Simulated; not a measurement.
**MnSi47 (cell charge +1, with a compensating background) (cell with a defect): density, localisation and related maps**

Input file:

```
crystal:
  lattice:
    - [-3.8512806405, -6.6706137437, 6.3650226989]
    - [7.7025612811, 1.0e-10, 6.3650226989]
    - [-3.8512806406, 6.6706137436, 6.3650226989]
  atoms:
    - { symbol: Mn, position: [0.5255269516, 0.1921936183, 0.3588602849], spin: 4.0 }
    - { symbol: Si, position: [0.3553085535, 0.0214163124, 0.6842883086] }
    - { symbol: Si, position: [0.6868254768, 0.3532468812, 0.0252634302] }
    - { symbol: Si, position: [0.3547496457, 0.517621642, 0.1886418868] }
    - { symbol: Si, position: [0.6865802146, 0.8585967635, 0.5201588101] }
    - { symbol: Si, position: [0.8509549753, 0.0219752201, 0.1880829791] }
    - { symbol: Si, position: [0.1919300969, 0.3534921434, 0.5199135479] }
    - { symbol: Si, position: [0.5207444007, 0.6881459764, 0.8543873287] }
    - { symbol: Si, position: [0.0210539953, 0.1874110673, 0.8548126431] }
    - { symbol: Si, position: [0.0214793097, 0.687720662, 0.354077734] }
    - { symbol: Si, position: [0.8549943827, 0.5216610494, 0.6883277161] }
    - { symbol: Si, position: [0.1870402107, 0.8537068774, 0.0203735441] }
    - { symbol: Si, position: [0.6894233177, 0.5234674801, 0.3566443752] }
    - { symbol: Si, position: [0.5233110419, 0.3560899843, 0.6901341468] }
    - { symbol: Si, position: [0.8538087703, 0.6871298276, 0.0214109921] }
    - { symbol: Si, position: [0.5197819404, 0.8511293526, 0.186372781] }
    - { symbol: Si, position: [0.8568008135, 0.1899777086, 0.522756651] }
    - { symbol: Si, position: [0.0206153301, 0.3538412128, 0.1880002823] }
    - { symbol: Si, position: [0.354666949, 0.6872819968, 0.5205078794] }
    - { symbol: Si, position: [0.6871745461, 0.0213336157, 0.8539486635] }
    - { symbol: Si, position: [0.1880776587, 0.520475437, 0.8537964943] }
    - { symbol: Si, position: [0.184462686, 0.0197061143, 0.3531152737] }
    - { symbol: Si, position: [0.020463161, 0.8547443254, 0.6871421036] }
    - { symbol: Si, position: [0.3530394476, 0.186448607, 0.0177960193] }
    - { symbol: Si, position: [0.6495699991, 0.3162366657, 0.4829033324] }
    - { symbol: Si, position: [0.4790286536, 0.1457694438, 0.8098680145] }
    - { symbol: Si, position: [0.8119549354, 0.4790553005, 0.1477619681] }
    - { symbol: Si, position: [0.4791027771, 0.6432013478, 0.3123619869] }
    - { symbol: Si, position: [0.8123886339, 0.9810953015, 0.6452882687] }
    - { symbol: Si, position: [0.9765346812, 0.1456953202, 0.3124361104] }
    - { symbol: Si, position: [0.3144286348, 0.478621602, 0.6457219672] }
    - { symbol: Si, position: [0.6456573318, 0.8123956659, 0.9780731723] }
    - { symbol: Si, position: [0.144739839, 0.3123239984, 0.9790623325] }
    - { symbol: Si, position: [0.1457289992, 0.8114065057, 0.4789906651] }
    - { symbol: Si, position: [0.9794342044, 0.6461008711, 0.8127675378] }
    - { symbol: Si, position: [0.3113303158, 0.9779969824, 0.1446636491] }
    - { symbol: Si, position: [0.8127256112, 0.6492075662, 0.4795519115] }
    - { symbol: Si, position: [0.6462185781, 0.4793922778, 0.8158742329] }
    - { symbol: Si, position: [0.9776182469, 0.8126902879, 0.1457109867] }
    - { symbol: Si, position: [0.6399127867, 0.9783193469, 0.3093215853] }
    - { symbol: Si, position: [0.9825408995, 0.3128852448, 0.6460589445] }
    - { symbol: Si, position: [0.1452922193, 0.4783191492, 0.3126174215] }
    - { symbol: Si, position: [0.4792840881, 0.811958886, 0.6449858159] }
    - { symbol: Si, position: [0.8116524825, 0.1459507548, 0.9786255527] }
    - { symbol: Si, position: [0.3123776533, 0.6442849135, 0.9793569546] }
    - { symbol: Si, position: [0.3116526803, 0.1426549187, 0.47324612] }
    - { symbol: Si, position: [0.1460236212, 0.97904432, 0.8109515802] }
    - { symbol: Si, position: [0.475988252, 0.3065794533, 0.1449860136] }
  host:
    lattice:
      - [3.8512806406, 0.0, 0.0]
      - [-1.9256403203, 3.3353068718, 0.0]
      - [0.0, 0.0, 6.3650226989]
    atoms:
      - { symbol: Si, position: [0.3333333333, 0.6666666667, 0.0629309398] }
      - { symbol: Si, position: [0.6666666667, 0.3333333333, 0.5629309398] }
      - { symbol: Si, position: [0.3333333333, 0.6666666667, 0.4370690602] }
      - { symbol: Si, position: [0.6666666667, 0.3333333333, 0.9370690602] }
total_charge: 1
basis:
  ecutwfc: 420
  xc_grid: 2
kpoints:
  mp_grid: { grid: [2, 2, 2], shift: [0.5, 0.5, 0.5] }
hamiltonian:
  xc: pbe
scf:
  occupations: { method: gaussian, width: 0.02 }
output:
  forces: true
  stress: false
  eigenvalues: true
  populations: true
  charged_corrections:
    defect_position: [0.52097698, 0.18764365, 0.35431031]
    epsilon: [[12.6179, 0.0, 0.0], [0.0, 12.6179, 0.0], [0.0, 0.0, 13.7067]]
  write_density: true
  write_potential: true
  elf: true
  volumetric_format: npy
magnetization:
  spin_polarized: true
relax:
  adjacent_minimum: "off"
  f_tol: 0.025
  max_steps: 45
```

Command:

```sh
dft run input.yaml --threads 4 --pin off --max-ram 10240MiB --backend cpu --events-out ev --progress --plain --runs-dir out
```

The fields are those of the relaxed geometry.

Spin-polarised.

These are results of DFT PBE, scalar-relativistic, plane waves, PAW, not measurements.

In a PAW calculation such maps are meaningful between the atoms, not at the nuclei.

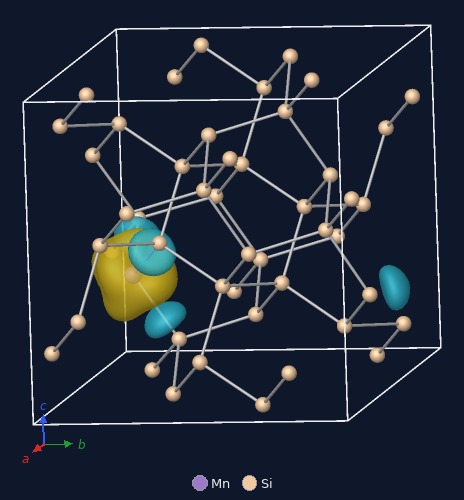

Figure 1. Isosurfaces of the spin density at +0.03 (yellow) and −0.03 e/Å³ (cyan), seen slightly off an axis. Sticks mark near contacts.

Q: Which atoms carry the moments, and with what signs?

A: The largest spin moments sit on Mn: +2.6 μB in one cell of 48 atoms, with smaller moments on Si (up to −0.07 μB): a single local moment. The cell of the calculation (48 atoms) carries 2.0 μB of net spin moment.

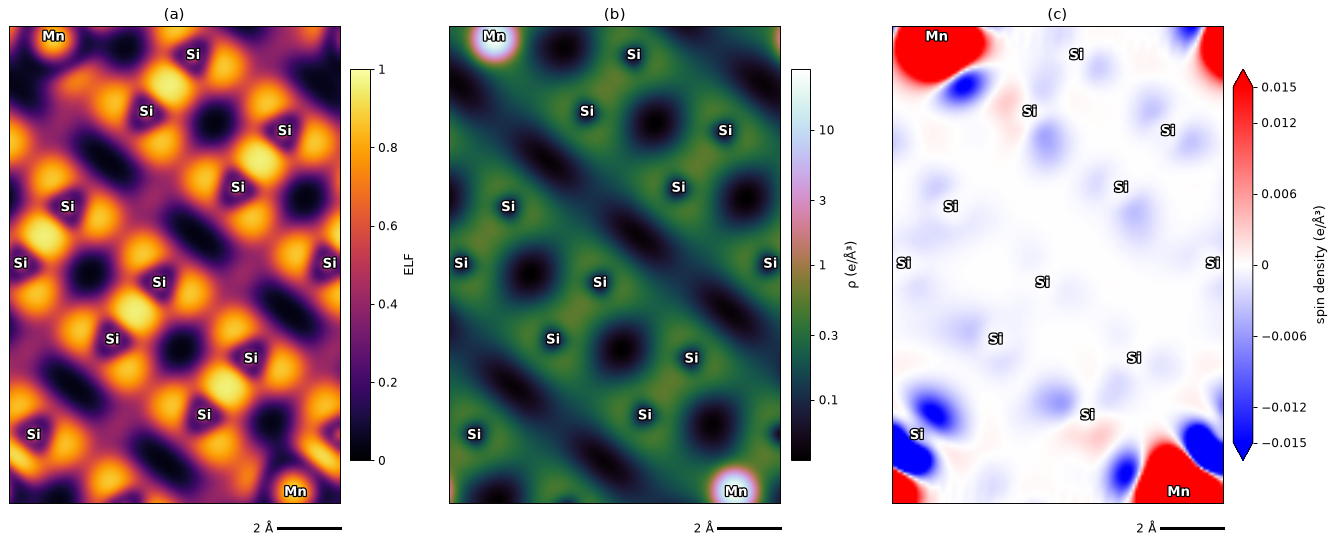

Figure 2. (a) ELF; (b) valence pseudo-density; (c) spin density (up minus down) on the (101̄) plane of the calculation cell.

Q: What do the fields say about this system?

A: The section cuts through Mn and Si sites. Si–Si (2.38 Å): ρ is about 0.55 e/Å³ halfway; the ELF peaks at about 0.95 between the atoms, as expected for localised, covalent bonding. Between the atoms the lowest density in this plane is 0.04 e/Å³. The features right at Mn lie inside the PAW spheres, where the map follows smoothed inner orbitals and isn't to be read closely.

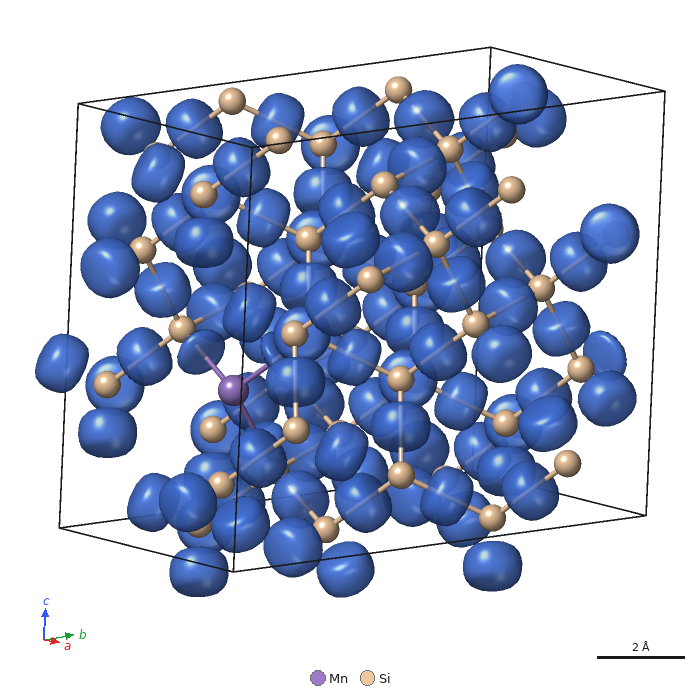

Figure 3. Isosurface of the ELF at 0.8 (blue), seen slightly off an axis. Only the valence region is drawn (cores and ρ < 0.01 e/Å³ removed). Sticks mark near contacts.

Q: Where are the electrons localised?

A: The surface consists of 92 regions between bonded Si–Si atoms (shared pairs) and four lobes of the valence shell of Si pointing towards Mn (polar bonds), counted in one cell of 48 atoms. Any copies at cell faces, edges or corners count once. Along the contacts the grid gives the following. Si–Si (2.36 Å): the ELF peaks at about 0.95 between the atoms; localised, covalent bonding. Mn–Si (2.39 Å): the ELF peaks at about 0.90 between the atoms.

Q: Metal or insulator at this level of theory?

A: It is gapped, with a Kohn–Sham gap of 0.34 eV on the k-point mesh (the band edges may lie off the mesh, which would make the gap smaller).

Run time: a run of the PBE relaxation behind this (48 atoms in its input) took 2.4 min on 4 threads of Arm Neoverse V2, with a peak memory of 3 GiB. The machine was shared, and the program was a development build.
